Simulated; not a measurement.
## A series of single points on Al

System: Al (Amm2, 4 atoms in the cell).
Method: DFT LDA+D3(BJ), scalar-relativistic, plane waves, PAW, PAW set soft_1, no spin polarisation.

The 9 runs differ only in the geometry, by a shift of atoms along one path in a fixed cell. The shift s is measured from run 5: Al2 moves along the Cartesian direction (0.00, 1.00, 0.00). The structure derives from a Materials Project entry.

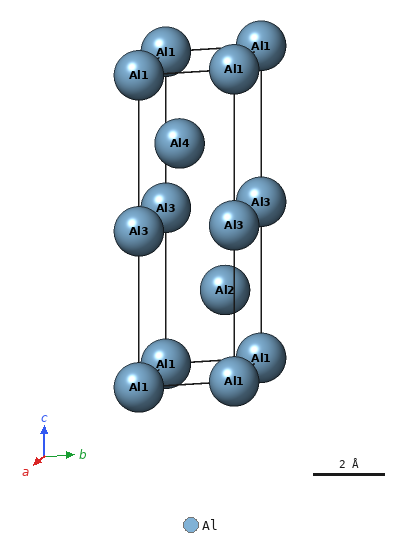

Figure 1. The structure of run 5 (spheres-only view of the cell of the calculation, seen slightly off an axis; atoms are numbered from 1 in the order of the input).

### Input of run 5
```yaml
crystal:
  lattice:
    - [2.7749349731, 0.0, 0.0]
    - [-1.3874674866, 2.4031641806, 0.0]
    - [0.0, 0.0, 9.1065785902]
  atoms:
    - { symbol: Al, position: [0.0, 0.0, 0.0] }
    - { symbol: Al, position: [0.362045479, 0.724090958, 0.25] }
    - { symbol: Al, position: [0.0, 0.0, 0.5] }
    - { symbol: Al, position: [0.6666666667, 0.3333333333, 0.75] }
basis:
  ecutwfc: 420
kpoints:
  mp_grid: { grid: [18, 18, 6] }
hamiltonian:
  xc: lda
  pseudopotentials: { kind: paw, paw: { folder: soft_1 } }
  dispersion: d3bj
scf:
  occupations: { method: gaussian, width: 0.15 }
output:
  forces: true
  stress: true
  eigenvalues: true
```

Command:
```bash
dft run input.yaml --threads 4 --pin off --max-ram 8192MiB --backend cpu --events-out ev --progress --plain --runs-dir out
```

Lattice vectors (Å) and fractional positions of run 5:
```
   2.774935    0.000000    0.000000
  -1.387467    2.403164    0.000000
   0.000000    0.000000    9.106579
Al  0.000000  0.000000  0.000000
Al  0.362045  0.724091  0.250000
Al  0.000000  0.000000  0.500000
Al  0.666667  0.333333  0.750000
```

Run 2 differs from it as follows:
```diff
-    - { symbol: Al, position: [0.362045479, 0.724090958, 0.25] }
+    - { symbol: Al, position: [0.2471968963, 0.4943937927, 0.25] }
```

### Results, with one run withheld

| run | shift s of Al2 (Å) | free energy per atom, from the lowest run given (meV) | pressure (GPa) | force along the path (eV/Å) |
| --- | --- | --- | --- | --- |
| 1 | −0.6900 | 63.44 | 2.16 | 0.988 |
| 2 | −0.5520 | ? | ? | ? |
| 3 | −0.4140 | 12.55 | 0.48 | 0.475 |
| 4 | −0.2760 | 0.63 | 0.09 | 0.220 |
| 5 | 0.0000 | 0.00 | 0.07 | −0.165 |
| 6 | 0.1380 | 7.58 | 0.31 | −0.263 |
| 7 | 0.2760 | 17.33 | 0.61 | −0.291 |
| 8 | 0.4140 | 26.95 | 0.90 | −0.257 |
| 9 | 0.5520 | 34.48 | 1.11 | −0.174 |

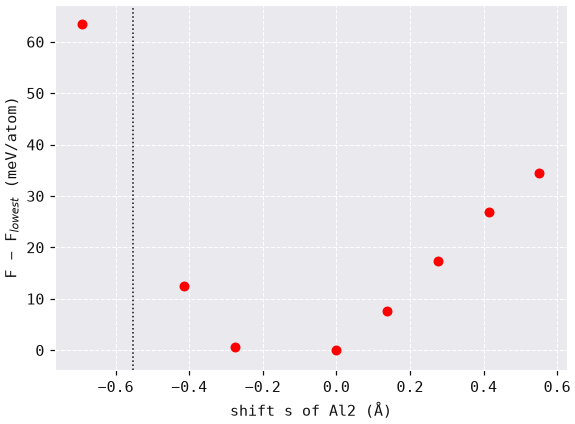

Figure 2. Free energy per atom of the runs given; the dotted line marks run 2.

Fit the runs given and predict run 2.

A cubic polynomial in the coordinate, fitted to the 8 runs given, misses them by at most 0.81 meV per atom. With x = s − 0.0000, it reads F = 0.72256 + 37.538 x + 107.4 x² − 114.8 x³ (meV per atom). At run 2 it gives 32.04 meV per atom, and the run itself gives 33.53. The slope of the fit gives a force −dF/ds of 0.744 eV/Å along the path (summed over the atoms that move), and the printed forces give 0.741 eV/Å. The fit has its minimum at s = −0.1423 Å.

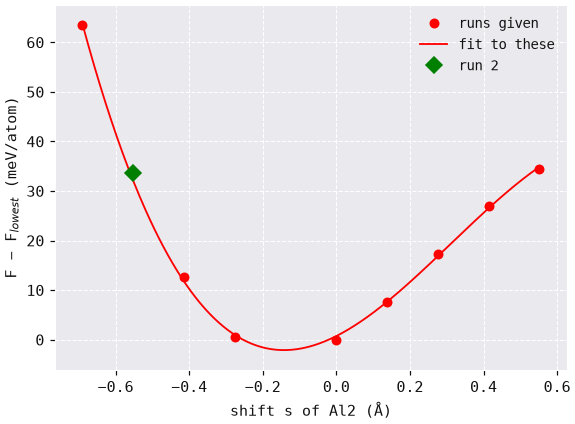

Figure 3. The fit and the withheld run.

### Output, shortened to warnings, some set-up lines, iterations and results (run 2)
```
Warning: [file] the record states the generating functional pbe (its physics header spells it `PBE`), which answers neither for hamiltonian.xc's functional nor for the lda family's — results may be inconsistent (PPs are generated against a specific XC)
Warning: the engine holds no damping parameters fitted to this dispersion correction and functional, so the run takes those fitted to pbe (hamiltonian.dispersion, under Limitations)
Basis set: ecut = 420 eV, 1195 PW (Γ)
Symmetry: 4 space group operations
k-points: 364 of 1944 (time reversal used)
Initial density: superposition of atomic densities (chi_scale 0.1, normalization cell)
[...]
SCF iter   1: F=—  HF=-2053.001937 eV  |F-HF|=—  |Δ(HF+E_count)|=         —  Δρ=2.22e-2  dr2=3.04e-1  ethr=3.10e-3  ⟨swp⟩=6.8  Hψ=65641  notcnv=0  defer=16
SCF iter   2: F=—  HF=-2052.841159 eV  |F-HF|=—  |Δ(HF+E_count)|=   1.61e-1  Δρ=1.44e-2  dr2=1.29e-1  ethr=2.53e-3  ⟨swp⟩=1.0  Hψ=8008  notcnv=0  defer=20
SCF iter   3: F=—  HF=-2052.754772 eV  |F-HF|=—  |Δ(HF+E_count)|=   8.64e-2  Δρ=5.27e-4  dr2=1.20e-3  ethr=1.08e-3  ⟨swp⟩=1.0  Hψ=4343  notcnv=0  defer=21
SCF iter   4: F=—  HF=-2052.754798 eV  |F-HF|=—  |Δ(HF+E_count)|=   2.62e-5  Δρ=6.80e-4  dr2=4.94e-3  ethr=9.98e-6  ⟨swp⟩=1.9  Hψ=5343  notcnv=0  defer=21
SCF iter   5: F=—  HF=-2052.754339 eV  |F-HF|=—  |Δ(HF+E_count)|=   4.60e-4  Δρ=6.05e-5  dr2=8.49e-6  ethr=9.98e-6  ⟨swp⟩=1.5  Hψ=4642  notcnv=0  defer=21
SCF iter   6: F=—  HF=-2052.754337 eV  |F-HF|=—  |Δ(HF+E_count)|=   1.54e-6  Δρ=1.91e-5  dr2=7.64e-7  ethr=7.08e-8  ⟨swp⟩=2.3  Hψ=5987  notcnv=0  defer=145
SCF iter   7: F=-2052.754337 eV  HF=-2052.754337 eV  |F-HF|=2.16e-9  |Δ(HF+E_count)|=   2.01e-7  Δρ=4.06e-6  dr2=6.88e-9  ethr=8.33e-10  ⟨swp⟩=8.2  Hψ=25847  notcnv=0
SCF 1 converged in 7 iterations: F = -2052.754337 eV  dr2 = 6.88e-9
SCF converged after 7 iterations
Free energy (F): -2052.754337 eV
Harris-Foulkes:  -2052.754337 eV  (|F-HF|=2.16e-9)
Internal energy: -2052.736323 eV  (E = F + TS)
E sigma→0 (E₀):  -2052.745330 eV
Entropy (-TS):   -0.018014 eV (-4.504 meV/atom)
Fermi energy:    8.588559 eV
--- Per-component energies (eV) ---
  E_band       = 47.694530
  E_kinetic    = 95.455919
  E_local      = 44.281722  (includes V_loc(G=0)·N_el)
  E_nonlocal   = 43.830816
  E_hartree    = 0.469350
  E_xc         = -151.997937
  E_vxc        = -120.950331  (∫ρ·V_xc dr)
  E_paw        = -1781.457780  (= ΣΔE_a)
  E_vpaw       = -15.862237  (= ΣTr[D̂ρ^β])
  E_aug_tail   = -0.000017  (compensation charges beyond the density's cutoff)
  E_ewald      = -302.073831
  E_disp       = -1.467431  (pairwise vdW)
  E_core_change = 0.222866  (= ΣΔE_core)
  E_smearing   = -0.018014  (= −TS)
  E_closure    = 0.000000  (closes the sum)
  Σ components = -2052.754337   (vs F -2052.754337, Δ=0.00e0)
--- Forces (eV/Å), atoms counted from 1 ---
  atom   1  Al     0.00000000    -0.35705971    -0.25578847
  atom   2  Al    -0.00000000     0.74070841     0.00000000
  atom   3  Al     0.00000000    -0.35705971     0.25578847
  atom   4  Al     0.00000000    -0.02658906     0.00000000
  max |Σ_I F_I| component: 5.67e-8 eV/Å
--- Stress (GPa, compression-positive) ---
       -0.236212      -0.000000       0.000000
       -0.000000       0.644102       0.000000
        0.000000       0.000000       3.102953
  P = ⅓ Tr σ = 1.1703 GPa (11.703 kbar)
```

Notes on the run: the PAW datasets were made with another functional; the dispersion correction has no parameters fitted for this combination and takes those fitted for PBE.

Time and hardware: 9 timed runs behind this (LDA+D3(BJ) single point; inputs of 4 atoms) took 9.6 to 11 s of wall time each (median 10 s), on 4 threads of Arm Neoverse V1. The hosts were shared, and the program was a development build.
